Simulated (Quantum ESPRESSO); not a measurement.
**Projected density-of-states run of HfB₂ (part 2 of 2)**

Continued. System: HfB₂ (P6/mmm, 3 atoms in the cell). Method: Kohn-Sham DFT of a periodic cell, vdW-DF3-opt2, GBRV 1.5 PBE, spin-polarised (Quantum ESPRESSO 7.5); cutoff 612.26 eV, 7×7×6 k-mesh, fermi-dirac of 0.05 eV, collinear spins. The structure derives from an entry of the Crystallography Open Database.

Geometry of the input (Å; fractional positions):
```
3.1400  0.0000  0.0000
-1.5700  2.7193  0.0000
0.0000  0.0000  3.4800
Hf 0.0000  0.0000  0.0000
B  0.6667  0.3333  0.5000
B  0.3333  0.6667  0.5000
```

**Output, continued**
```
   -45.2499 -14.4316 -13.7177 -13.7177   4.3348   9.3809  14.6250  14.6250
    17.2877  17.2877  17.5706  18.5227  18.5227  21.5638  23.8991  27.1796
    27.1796  28.6869

          k = 0.0000 0.0000-0.4511 (  1022 PWs)   bands (ev):

   -45.2482 -14.4979 -13.7126 -13.7126   5.1979   8.1900  15.3030  15.3030
    16.8103  16.8103  17.4515  17.4515  18.6613  21.5823  23.7894  27.7460
    29.0669  29.0669

          k = 0.0000 0.1650 0.0000 (  1037 PWs)   bands (ev):

   -45.2460 -14.2023 -13.8833 -13.7664   3.2460  12.4876  13.4009  13.5582
    13.8979  19.2043  20.1737  20.1748  20.8257  22.3731  23.1658  23.4540
    23.7226  26.2507

          k = 0.0000 0.1650 0.1504 (  1030 PWs)   bands (ev):

   -45.2443 -14.2700 -13.8766 -13.7610   3.6389  11.6724  12.6816  13.6474
    15.2738  18.2933  18.4970  20.9690  21.1512  22.4946  23.2171  24.3080
    24.4058  27.3760

          k = 0.0000 0.1650 0.3008 (  1024 PWs)   bands (ev):

   -45.2408 -14.4016 -13.8639 -13.7501   4.6094   9.8010  13.0493  13.7740
    16.1440  17.7999  17.8330  19.5904  19.9168  23.3372  24.2640  25.8856
    27.0754  29.3435

          k = 0.0000 0.1650-0.4511 (  1018 PWs)   bands (ev):

   -45.2390 -14.4659 -13.8576 -13.7446   5.3042   8.8174  13.2727  13.7955
    16.0639  18.0713  18.2773  18.8377  19.0015  23.4087  24.5662  27.5098
    28.9751  29.6360

          k = 0.0000 0.3299 0.0000 (  1021 PWs)   bands (ev):

   -45.2252 -14.2062 -14.1466 -13.8411   4.4187  10.3880  12.7950  13.3568
    14.2131  18.7622  19.6190  19.8672  20.6261  22.5314  24.6263  26.2681
    26.9333  27.2947

          k = 0.0000 0.3299 0.1504 (  1031 PWs)   bands (ev):

   -45.2235 -14.2144 -14.1928 -13.8348   4.7088  10.2482  12.3864  13.0908
    14.4316  18.2470  19.2224  20.6425  21.6750  23.0523  24.3201  26.4355
    26.5857  28.3480

          k = 0.0000 0.3299 0.3008 (  1020 PWs)   bands (ev):

   -45.2201 -14.3333 -14.1791 -13.8220   5.3164  10.1181  11.5881  12.5979
    14.5064  18.2753  19.4077  21.4720  22.0647  22.9926  25.5646  26.9526
    27.2959  29.1590

          k = 0.0000 0.3299-0.4511 (  1026 PWs)   bands (ev):

   -45.2183 -14.3932 -14.1707 -13.8157   5.6319  10.3637  10.8836  12.3699
    14.4201  19.5153  19.8146  19.8712  21.5738  25.0624  25.3889  27.5820
    27.7472  28.9280

          k = 0.0000 0.4949 0.0000 (  1029 PWs)   bands (ev):

   -45.2085 -14.4529 -14.1017 -13.9001   6.0821   8.2352  12.4229  13.1205
    13.7314  18.7773  19.2315  21.0879  21.8673  22.5466  25.0868  26.9968
    29.5185  30.2438

          k = 0.0000 0.4949 0.1504 (  1022 PWs)   bands (ev):

   -45.2068 -14.4424 -14.1608 -13.8929   6.2414   8.1158  12.6584  12.7611
    13.6531  18.0634  20.0581  21.6761  22.0939  23.8505  24.4755  27.6018
    28.9373  29.7153

          k = 0.0000 0.4949 0.3008 (  1025 PWs)   bands (ev):

   -45.2034 -14.4211 -14.2770 -13.8789   6.2197   8.5799  11.9343  12.5029
    13.6300  18.4386  21.5204  22.7154  22.8037  23.0416  25.3690  27.4089
    28.6845  28.9552

          k = 0.0000 0.4949-0.4511 (  1018 PWs)   bands (ev):

   -45.2017 -14.4103 -14.3339 -13.8719   6.0861   9.2795  11.6331  11.6571
    13.8472  20.3906  20.5400  22.0962  23.4944  23.8530  24.7717  27.7327
    28.2256  29.2824

          k = 0.1429 0.2474 0.0000 (  1027 PWs)   bands (ev):

   -45.2310 -14.1622 -14.0976 -13.8425   4.0496  11.2159  12.7432  12.9895
    14.7649  18.3627  18.7098  20.2816  22.1062  23.1950  23.2317  24.7442
    25.9562  27.4650

          k = 0.1429 0.2474 0.1504 (  1028 PWs)   bands (ev):

   -45.2293 -14.2271 -14.0889 -13.8363   4.3723  11.2956  11.7715  12.8824
    15.8204  16.4633  20.2928  20.8809  22.1036  22.2717  23.4365  25.1605
    26.8635  27.9390

          k = 0.1429 0.2474 0.3008 (  1027 PWs)   bands (ev):

   -45.2258 -14.3523 -14.0730 -13.8239   5.0992  10.5001  11.4564  12.6683
    15.1844  17.5531  19.8750  20.3544  21.8413  24.0157  24.4352  25.3878
    28.3582  29.2365

          k = 0.1429 0.2474-0.4511 (  1020 PWs)   bands (ev):

   -45.2241 -14.4135 -14.0651 -13.8175   5.5299   9.9382  11.5354  12.5264
    14.7667  19.0362  19.8426  19.8456  20.3623  25.0913  25.5476  26.4895
    27.9088  29.4083

          k = 0.1429 0.4124 0.0000 (  1018 PWs)   bands (ev):

   -45.2122 -14.3389 -14.1117 -13.9521   5.4886   9.4300  11.6718  12.7074
    15.4838  16.9986  18.4403  22.2176  22.3111  23.1684  25.2296  26.3831
    27.5737  29.4568

          k = 0.1429 0.4124 0.1504 (  1014 PWs)   bands (ev):

   -45.2105 -14.3292 -14.1715 -13.9448   5.6734   9.3428  11.4263  12.7928
    14.7647  17.3870  20.0601  21.1626  22.5501  23.8672  24.8692  27.0917
    27.4991  29.6083

          k = 0.1429 0.4124 0.3008 (  1025 PWs)   bands (ev):

   -45.2071 -14.3113 -14.2876 -13.9303   5.9382   9.4189  11.2326  12.4229
    13.9737  18.8093  20.9197  22.0296  22.8872  23.3224  25.0771  26.5831
    27.9957  29.0044

          k = 0.1429 0.4124-0.4511 (  1036 PWs)   bands (ev):

   -45.2054 -14.3474 -14.2993 -13.9231   6.0034   9.6180  11.5952  11.6102
    13.7693  20.2668  20.9403  21.4683  22.7346  24.6918  24.9888  25.9005
    26.7652  30.8455

          k = 0.1429 0.5774 0.0000 (  1002 PWs)   bands (ev):

   -45.2039 -14.4416 -14.0890 -14.0017   7.1296   7.6209  11.2927  12.6586
    15.3775  16.2893  20.1759  21.5769  22.0282  24.5368  25.3156  27.1575
    29.8615  30.1041

          k = 0.1429 0.5774 0.1504 (  1020 PWs)   bands (ev):

   -45.2022 -14.4311 -14.1474 -13.9940   7.2624   7.4858  11.2456  12.9896
    14.0766  17.9318  20.6527  20.9805  22.5816  24.9511  25.3837  27.5751
    27.7707  29.9332

          k = 0.1429 0.5774 0.3008 (  1021 PWs)   bands (ev):

   -45.1988 -14.4098 -14.2616 -13.9784   6.6659   8.2545  11.1670  12.9379
    13.5090  19.3826  21.8125  21.8482  23.1504  24.2662  24.6121  26.1574
    28.0216  29.9486

          k = 0.1429 0.5774-0.4511 (  1026 PWs)   bands (ev):

   -45.1971 -14.3992 -14.3176 -13.9708   6.4081   8.6602  11.3057  12.2930
    13.7196  20.7306  21.5725  22.8451  23.5689  23.6378  23.9636  25.3154
    27.9303  30.4375

          k = 0.2857 0.4949 0.0000 (   992 PWs)   bands (ev):

   -45.2018 -14.3415 -14.1465 -14.0835   7.1261   8.7563   9.5928  13.2136
    14.8739  17.7137  17.7295  21.0591  25.0000  25.5329  26.0874  27.6125
    27.8885  30.1877

          k = 0.2857 0.4949 0.1504 (  1014 PWs)   bands (ev):

   -45.2001 -14.3317 -14.1414 -14.1380   7.1121   8.6116   9.7518  13.2342
    14.1851  18.4898  19.2062  21.2756  24.1519  24.2470  26.6160  27.7134
    28.0054  28.3660

          k = 0.2857 0.4949 0.3008 (  1026 PWs)   bands (ev):

   -45.1967 -14.3118 -14.2547 -14.1206   6.8978   8.3140  10.5060  13.1970
    13.5332  20.1791  21.6938  21.8580  23.0769  23.3521  24.8584  26.5388
    27.3428  29.0979

          k = 0.2857 0.4949-0.4511 (  1026 PWs)   bands (ev):

   -45.1950 -14.3104 -14.3016 -14.1117   6.7450   8.1634  11.1199  13.0737
    13.3423  20.8998  22.1382  22.6826  23.3654  23.6789  24.4666  25.2664
    25.7112  29.3985

 ------ SPIN DOWN ----------

          k = 0.0000 0.0000 0.0000 (  1011 PWs)   bands (ev):

   -45.2553 -14.2267 -13.7327 -13.7327   2.8157  13.4973  13.5899  13.5899
    13.7518  20.4552  20.4552  21.0824  21.0824  21.5151  21.5411  21.5411
    24.2423  25.0961

          k = 0.0000 0.0000 0.1504 (  1040 PWs)   bands (ev):

   -45.2535 -14.2963 -13.7280 -13.7280   3.2424  11.4807  13.8648  13.8648
    15.6336  18.6793  18.6793  20.2209  20.2209  21.5303  23.9921  23.9921
    24.1250  26.1275

          k = 0.0000 0.0000 0.3008 (  1016 PWs)   bands (ev):

   -45.2499 -14.4316 -13.7177 -13.7177   4.3348   9.3809  14.6250  14.6250
    17.2877  17.2877  17.5706  18.5227  18.5227  21.5638  23.8991  27.1796
    27.1796  28.6869

          k = 0.0000 0.0000-0.4511 (  1022 PWs)   bands (ev):

   -45.2482 -14.4979 -13.7127 -13.7127   5.1979   8.1900  15.3030  15.3030
    16.8103  16.8103  17.4515  17.4515  18.6613  21.5823  23.7894  27.7460
    29.0669  29.0669

          k = 0.0000 0.1650 0.0000 (  1037 PWs)   bands (ev):

   -45.2460 -14.2023 -13.8833 -13.7664   3.2460  12.4876  13.4009  13.5582
    13.8979  19.2043  20.1737  20.1748  20.8257  22.3731  23.1658  23.4540
    23.7226  26.2507

          k = 0.0000 0.1650 0.1504 (  1030 PWs)   bands (ev):

   -45.2443 -14.2700 -13.8766 -13.7610   3.6389  11.6724  12.6816  13.6474
    15.2738  18.2933  18.4970  20.9690  21.1512  22.4945  23.2171  24.3080
    24.4058  27.3760

          k = 0.0000 0.1650 0.3008 (  1024 PWs)   bands (ev):

   -45.2408 -14.4016 -13.8639 -13.7501   4.6094   9.8010  13.0493  13.7740
    16.1440  17.7998  17.8330  19.5904  19.9168  23.3372  24.2640  25.8856
    27.0754  29.3435

          k = 0.0000 0.1650-0.4511 (  1018 PWs)   bands (ev):

   -45.2390 -14.4659 -13.8576 -13.7446   5.3042   8.8174  13.2727  13.7955
    16.0639  18.0713  18.2773  18.8376  19.0015  23.4087  24.5662  27.5098
    28.9751  29.6377

          k = 0.0000 0.3299 0.0000 (  1021 PWs)   bands (ev):

   -45.2253 -14.2062 -14.1466 -13.8411   4.4187  10.3880  12.7950  13.3568
    14.2131  18.7622  19.6190  19.8672  20.6261  22.5314  24.6263  26.2681
    26.9333  27.2947

          k = 0.0000 0.3299 0.1504 (  1031 PWs)   bands (ev):

   -45.2235 -14.2144 -14.1928 -13.8348   4.7088  10.2482  12.3864  13.0908
    14.4316  18.2470  19.2224  20.6425  21.6750  23.0523  24.3201  26.4355
    26.5857  28.3480

          k = 0.0000 0.3299 0.3008 (  1020 PWs)   bands (ev):

   -45.2201 -14.3333 -14.1791 -13.8220   5.3164  10.1181  11.5881  12.5979
    14.5064  18.2753  19.4077  21.4720  22.0647  22.9926  25.5646  26.9526
    27.2959  29.1590

          k = 0.0000 0.3299-0.4511 (  1026 PWs)   bands (ev):

   -45.2184 -14.3932 -14.1707 -13.8158   5.6319  10.3637  10.8836  12.3699
    14.4201  19.5153  19.8146  19.8712  21.5738  25.0624  25.3889  27.5820
    27.7472  28.9280

          k = 0.0000 0.4949 0.0000 (  1029 PWs)   bands (ev):

   -45.2085 -14.4529 -14.1017 -13.9001   6.0821   8.2352  12.4229  13.1205
    13.7314  18.7773  19.2315  21.0879  21.8673  22.5466  25.0868  26.9968
    29.5185  30.2438

          k = 0.0000 0.4949 0.1504 (  1022 PWs)   bands (ev):

   -45.2068 -14.4424 -14.1608 -13.8929   6.2414   8.1158  12.6583  12.7611
    13.6531  18.0634  20.0581  21.6761  22.0939  23.8505  24.4755  27.6018
    28.9373  29.7153

          k = 0.0000 0.4949 0.3008 (  1025 PWs)   bands (ev):

   -45.2034 -14.4211 -14.2770 -13.8789   6.2197   8.5799  11.9343  12.5029
    13.6300  18.4386  21.5204  22.7154  22.8037  23.0416  25.3690  27.4089
    28.6845  28.9552

          k = 0.0000 0.4949-0.4511 (  1018 PWs)   bands (ev):

   -45.2017 -14.4103 -14.3339 -13.8719   6.0861   9.2795  11.6331  11.6571
    13.8472  20.3906  20.5400  22.0962  23.4944  23.8530  24.7717  27.7326
    28.2256  29.2824

          k = 0.1429 0.2474 0.0000 (  1027 PWs)   bands (ev):

   -45.2310 -14.1622 -14.0976 -13.8425   4.0496  11.2159  12.7432  12.9895
    14.7649  18.3627  18.7098  20.2816  22.1062  23.1950  23.2317  24.7442
    25.9562  27.4650

          k = 0.1429 0.2474 0.1504 (  1028 PWs)   bands (ev):

   -45.2293 -14.2271 -14.0889 -13.8363   4.3723  11.2956  11.7715  12.8824
    15.8204  16.4633  20.2928  20.8809  22.1036  22.2717  23.4365  25.1604
    26.8635  27.9390

          k = 0.1429 0.2474 0.3008 (  1027 PWs)   bands (ev):

   -45.2258 -14.3523 -14.0730 -13.8239   5.0992  10.5001  11.4564  12.6683
    15.1844  17.5531  19.8750  20.3544  21.8413  24.0157  24.4352  25.3878
    28.3582  29.2365

          k = 0.1429 0.2474-0.4511 (  1020 PWs)   bands (ev):

   -45.2241 -14.4135 -14.0651 -13.8175   5.5299   9.9382  11.5354  12.5264
    14.7667  19.0362  19.8426  19.8456  20.3623  25.0913  25.5476  26.4895
    27.9088  29.4083

          k = 0.1429 0.4124 0.0000 (  1018 PWs)   bands (ev):

   -45.2123 -14.3389 -14.1117 -13.9521   5.4886   9.4300  11.6718  12.7074
    15.4838  16.9986  18.4403  22.2176  22.3111  23.1684  25.2296  26.3831
    27.5737  29.4568

          k = 0.1429 0.4124 0.1504 (  1014 PWs)   bands (ev):

   -45.2105 -14.3292 -14.1715 -13.9448   5.6734   9.3428  11.4263  12.7928
    14.7647  17.3870  20.0601  21.1626  22.5501  23.8672  24.8692  27.0917
    27.4990  29.6083

          k = 0.1429 0.4124 0.3008 (  1025 PWs)   bands (ev):

   -45.2071 -14.3113 -14.2876 -13.9303   5.9382   9.4189  11.2326  12.4229
    13.9737  18.8093  20.9197  22.0295  22.8872  23.3224  25.0771  26.5831
    27.9957  29.0044

          k = 0.1429 0.4124-0.4511 (  1036 PWs)   bands (ev):

   -45.2054 -14.3474 -14.2993 -13.9231   6.0034   9.6180  11.5952  11.6102
    13.7693  20.2668  20.9403  21.4683  22.7345  24.6918  24.9888  25.9005
    26.7652  30.8455

          k = 0.1429 0.5774 0.0000 (  1002 PWs)   bands (ev):

   -45.2039 -14.4416 -14.0890 -14.0017   7.1296   7.6209  11.2927  12.6586
    15.3775  16.2893  20.1759  21.5769  22.0282  24.5368  25.3156  27.1575
    29.8615  30.1041

          k = 0.1429 0.5774 0.1504 (  1020 PWs)   bands (ev):

   -45.2022 -14.4311 -14.1474 -13.9941   7.2624   7.4858  11.2456  12.9896
    14.0766  17.9318  20.6527  20.9805  22.5816  24.9511  25.3837  27.5751
    27.7707  29.9332

          k = 0.1429 0.5774 0.3008 (  1021 PWs)   bands (ev):

   -45.1988 -14.4098 -14.2616 -13.9784   6.6659   8.2545  11.1670  12.9379
    13.5090  19.3826  21.8125  21.8482  23.1504  24.2662  24.6121  26.1574
    28.0216  29.9486

          k = 0.1429 0.5774-0.4511 (  1026 PWs)   bands (ev):

   -45.1971 -14.3992 -14.3176 -13.9708   6.4080   8.6602  11.3057  12.2930
    13.7196  20.7306  21.5725  22.8451  23.5689  23.6378  23.9636  25.3154
    27.9303  30.4374

          k = 0.2857 0.4949 0.0000 (   992 PWs)   bands (ev):

   -45.2018 -14.3415 -14.1465 -14.0835   7.1261   8.7563   9.5928  13.2136
    14.8739  17.7137  17.7295  21.0591  25.0000  25.5329  26.0874  27.6125
    27.8885  30.1877

          k = 0.2857 0.4949 0.1504 (  1014 PWs)   bands (ev):

   -45.2001 -14.3317 -14.1414 -14.1380   7.1121   8.6116   9.7518  13.2342
    14.1851  18.4898  19.2062  21.2756  24.1518  24.2470  26.6160  27.7134
    28.0054  28.3660

          k = 0.2857 0.4949 0.3008 (  1026 PWs)   bands (ev):

   -45.1967 -14.3118 -14.2547 -14.1206   6.8978   8.3140  10.5060  13.1970
    13.5332  20.1791  21.6938  21.8580  23.0769  23.3521  24.8584  26.5388
    27.3428  29.0979

          k = 0.2857 0.4949-0.4511 (  1026 PWs)   bands (ev):

   -45.1950 -14.3104 -14.3016 -14.1117   6.7450   8.1634  11.1199  13.0736
    13.3423  20.8998  22.1382  22.6825  23.3654  23.6789  24.4666  25.2664
    25.7112  29.3985

     the Fermi energy is    16.2959 ev

!    total energy              =    -171.12907521 Ry
     estimated scf accuracy    <          2.0E-11 Ry
     smearing contrib. (-TS)   =      -0.00021217 Ry
     internal energy E=F+TS    =    -171.12886304 Ry

     The total energy is F=E-TS. E is the sum of the following terms:
     one-electron contribution =      -4.95789417 Ry
     hartree contribution      =      12.63336898 Ry
     xc contribution           =     -81.10449847 Ry
     ewald contribution        =     -97.69983939 Ry

     total magnetization       =    -0.00 Bohr mag/cell
     absolute magnetization    =     0.00 Bohr mag/cell

     convergence has been achieved in  12 iterations

     negative rho (up, down):  5.754E-02 5.754E-02

     Forces acting on atoms (cartesian axes, Ry/au):

     atom    1 type  1   force =     0.00000000    0.00000000    0.00000000
     atom    2 type  2   force =     0.00000000    0.00000000   -0.00000000
     atom    3 type  2   force =    -0.00000000   -0.00000000   -0.00000000

     Total force =     0.000000     Total SCF correction =     0.000000

     Computing stress (Cartesian axis) and pressure

     negative rho (up, down):  5.754E-02 5.754E-02
          total   stress  (Ry/bohr**3)                   (kbar)     P=      -23.91
  -0.00016708  -0.00000000  -0.00000000          -24.58       -0.00       -0.00
  -0.00000000  -0.00016708   0.00000000           -0.00      -24.58        0.00
  -0.00000000   0.00000000  -0.00015340           -0.00        0.00      -22.57

=------------------------------------------------------------------------------=
   JOB DONE.
=------------------------------------------------------------------------------=
```

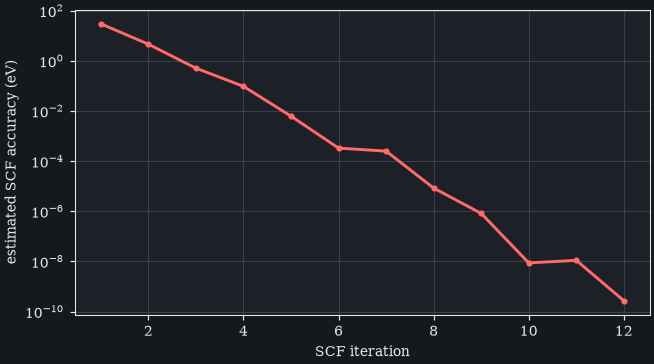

Convergence of the self-consistent field: estimated SCF accuracy against the iteration. The field takes 12 iterations in all.

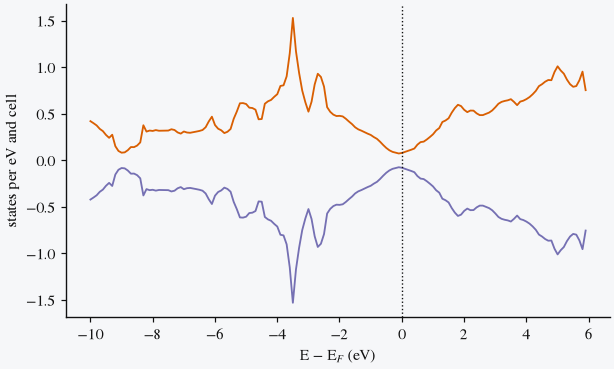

Density of states from the levels on the mesh of the run, whose fine structure reflects that mesh, with energies from the Fermi level of the run (spin down drawn downwards). At the top of the window the curve may fall because the computed bands end.

Timing: the Quantum ESPRESSO run behind this (3 atoms in its input) needed 3.8 min of wall time on one thread of Arm Neoverse V1. The host was shared with other jobs, which can slow a run.
